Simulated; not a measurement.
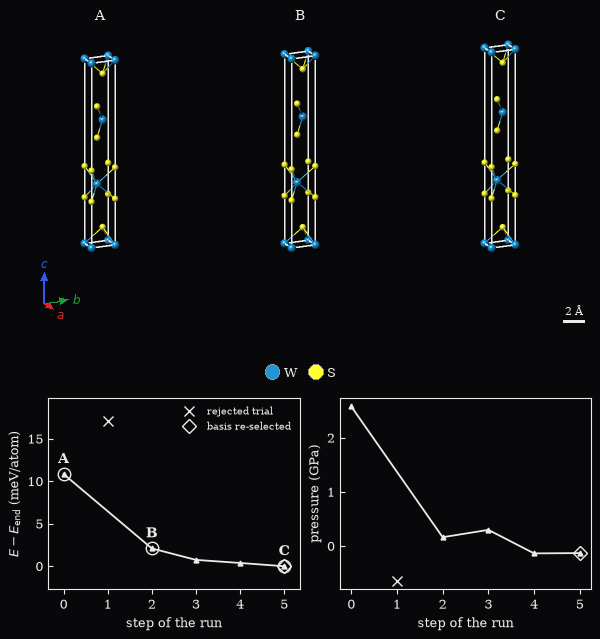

Frames of a relaxation of solid WS2 (set up in R3m) (coarse preliminary run), marked on the history of the run. Style: ball-and-stick. Shown: the conventional cell (3 times the calculation's cell), slightly off an axis. Lengths and directions refer to the drawn axes.

Level of theory: DFT r2SCAN, scalar-relativistic, plane waves, PAW.

The input:
```yaml
crystal:
  lattice:
    - [1.5790003843, 0.9116362969, 6.16333]
    - [-1.5790003843, 0.9116362969, 6.16333]
    - [0.0, -1.8232725938, 6.16333]
  atoms:
    - { symbol: W, position: [0.0, 0.0, 0.0] }
    - { symbol: S, position: [0.7503, 0.7503, 0.7503] }
    - { symbol: S, position: [0.581, 0.581, 0.581] }
basis:
  ecutwfc: 500
kpoints:
  mp_grid: { grid: [6, 6, 6] }
hamiltonian:
  xc: r2scan
scf:
  occupations: { method: gaussian, width: 0.1 }
output:
  forces: true
  stress: true
  eigenvalues: true
relax:
  adjacent_minimum: "off"
  f_tol: 0.05
  max_steps: 80
  cell: { stress_tol: 0.5 }
```

Run as
```bash
dft run input.yaml --threads 2 --pin off --max-ram 5120MiB --backend cpu --events-out ev --progress --plain --runs-dir out
```

Question: What happens along the run?

Answer: The largest move relative to the cell is that of S3, 0.10 Å along −c. Largest moves by element: S 0.10 Å, W 0.01 Å. The volume changes by +7.5 %, with a = b 3.158 → 3.182 Å (+0.8 %), c 18.490 → 19.571 Å (+5.8 %). Among the contacts that change: W1–W1 3.158 → 3.182 Å, W1–S2 2.391 → 2.410 Å, W1–S3 2.415 → 2.411 Å. The space group stays R3m (No. 160). After 3 accepted moves (5 points after the start) the energy has fallen by 10.8 meV per atom. The largest force component goes from 0.62 to 0.036 eV/Å. Pressure: 2.58 GPa at the start and −0.13 GPa at the end. The line search rejected the trial step at point 1 of the run, counted from 0. The SCF was repeated once at an unchanged geometry on a basis and grid sized afresh for the cell, which shifted the energy by 0.4 meV per atom at most. Cost: 52 s on 2 threads of Intel(R) Xeon(R) Processor @ 2.50GHz (Skylake/Cascade Lake), with other jobs on the host, peak memory 0.52 GiB. Energy changes below include the shifts from bases selected anew. From step 0 to 2: S3 moves most (0.05 Å), volume +4.2 %, energy −8.8 meV per atom. From step 2 to 5: S3 moves most (0.05 Å), volume +3.1 %, energy −2.1 meV per atom.
